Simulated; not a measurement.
# Calculations on C

Part 1: Vibrations

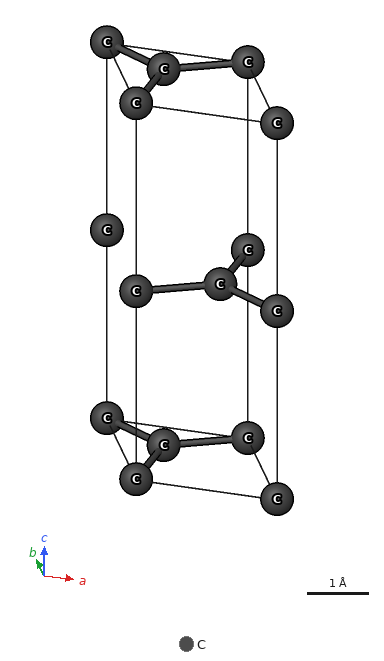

Lattice vibrations of a crystal of C at 1.02 times its rest volume, space group P6₃/mmc (No. 194), at the zone centre. Style: ball-and-stick. Shown: the cell of the calculation, from a free direction.

The calculation used DFT PBE+D3(BJ), scalar-relativistic, plane waves, PAW. (plane-wave cutoff 420 eV; k-point mesh 18 × 18 × 6; occupations fermi dirac; smearing width 0.15 eV; no spin polarisation)

The frequencies depend somewhat on the k-mesh and the smearing.

Which optical modes does it have, at what frequencies, and is it stable there?

Answer. The calculation's cell holds 4 atoms, so there are 9 optical modes, in 6 levels. The optical modes span 2E₂g + 2B₁g + A₂u + E₁u. No level is unstable.

```tsv
level	symmetry	frequency (cm⁻¹)	activity
1	E₂g	35	Raman-active
2	B₁g	106	silent
3	B₁g	867	silent
4	A₂u	871	infrared-active
5	E₂g	1555	Raman-active
6	E₁u	1559	infrared-active
```

In this calculation the crystal has no gap, so free carriers would screen its infrared response.

The modes drawn as arrows (one member of each degenerate set):

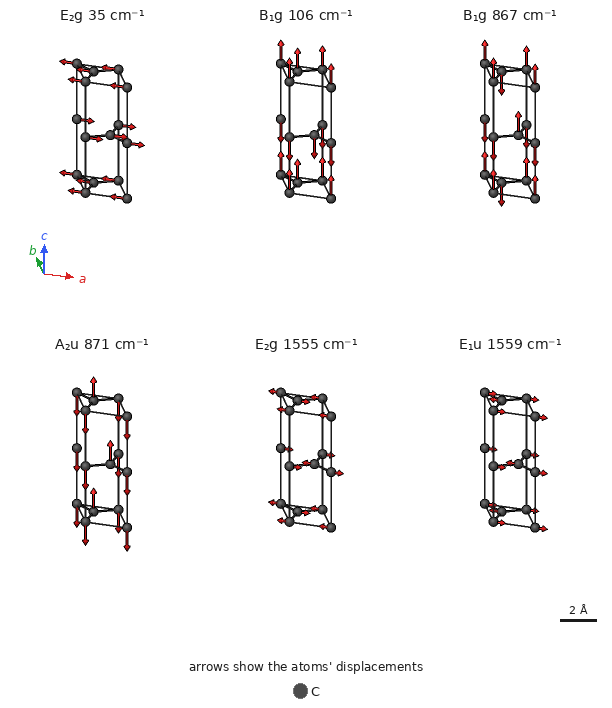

Part 2: One mode

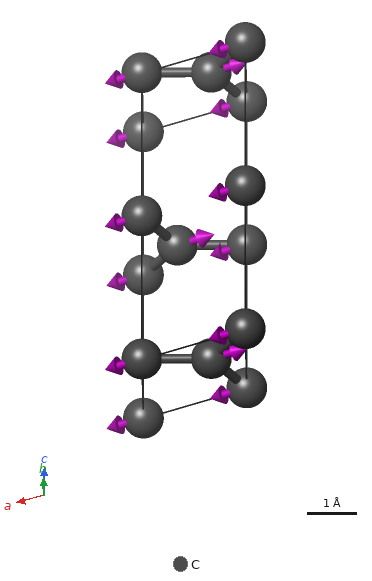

One vibrational mode of solid C at the zone centre. The purple arrows are the displacements of the atoms (eigenvector over the root of the mass), of arbitrary overall length and sign. The picture is a ball-and-stick view of the cell of the calculation, seen from a free direction.

All numbers below come from DFT PBE+D3(BJ), scalar-relativistic, plane waves, PAW. Settings: plane-wave cutoff 420 eV; k-point mesh 18 × 18 × 6; occupations fermi dirac; smearing width 0.15 eV; no spin polarisation.

The frequencies depend somewhat on the k-mesh and the smearing.

**Give the symmetry, activity and frequency of this mode.**

This is the E₁u mode (doubly degenerate; one member of the set is drawn) at 1563 cm⁻¹, the highest optical level, infrared-active by symmetry. The C (2b) sublattice moves against the C (2d) sublattice, along a; it stretches short C–C bonds (1.42 Å). In this calculation the crystal has no gap, so free carriers would screen its infrared response.

Part 3: Softest mode

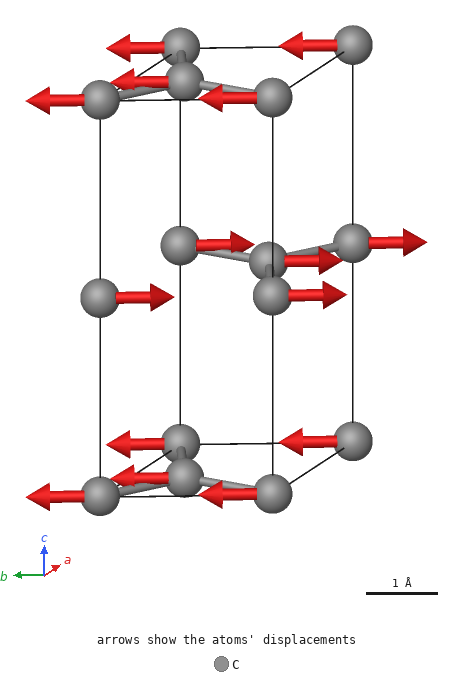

The lowest optical mode of solid C relaxed at 8 GPa, space group P6₃/mmc (No. 194), at the zone centre. Displacements are drawn as red arrows; their common scale and sign are arbitrary. Style: ball-and-stick. Shown: the cell of the calculation, from a free direction.

Computed with DFT PBE+D3(BJ), scalar-relativistic, plane waves, PAW. Set-up: plane-wave cutoff 420 eV; k-point mesh 18 × 18 × 8; occupations fermi dirac; smearing width 0.15 eV; target pressure 8 GPa; no spin polarisation.

The frequencies depend somewhat on the k-mesh and the smearing.

Q: Is this crystal at a minimum with respect to the drawn distortion?

A: Yes: this softest mode has a real frequency, and so have all others here. That speaks for this wave vector alone: the rest of the zone isn't judged here. This is the E₂g mode (doubly degenerate; one member of the set is drawn) at 8.6 meV, the lowest optical level, Raman-active by symmetry. All motion is along b; whole layers move rigidly against one another.

Part 4: Softest mode

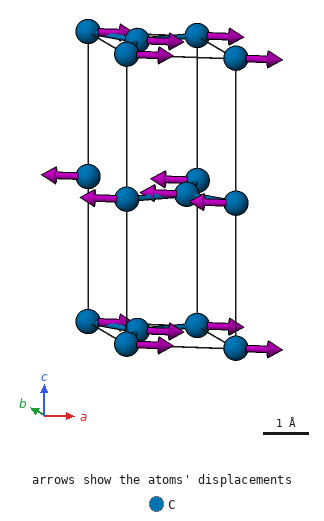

The lowest optical mode of solid C at 0.98 times its rest volume, space group P6₃/mmc (No. 194), at the zone centre. The purple arrows give the relative displacements of the atoms. Style: ball-and-stick. Shown: the cell of the calculation, slightly off an axis.

Level of theory: DFT PBE+D3(BJ), scalar-relativistic, plane waves, PAW. (plane-wave cutoff 420 eV; k-point mesh 18 × 18 × 6; occupations fermi dirac; smearing width 0.15 eV; no spin polarisation)

The frequencies depend somewhat on the k-mesh and the smearing.

**Is the structure stable against all modes at this point?**

Yes: this softest mode has a real frequency, and so have all others here. That speaks for this wave vector alone: the rest of the zone isn't judged here. This is the E₂g mode (doubly degenerate; one member of the set is drawn) at 43 cm⁻¹, the lowest optical level, Raman-active by symmetry. All motion is along a; whole layers move rigidly against one another.

Timing: 4 timed runs behind this (PBE+D3(BJ) phonon) needed 26 to 63 s of wall time each, on one thread of AMD EPYC 9R45 (Zen 5) or Intel Xeon Platinum 8488C (Sapphire Rapids). Launch command: `dft run input.yaml --threads 1 --pin off --max-ram 3072MiB --backend cpu --events-out ev --progress --plain --runs-dir out`. The hosts were shared, and the program was a development build.
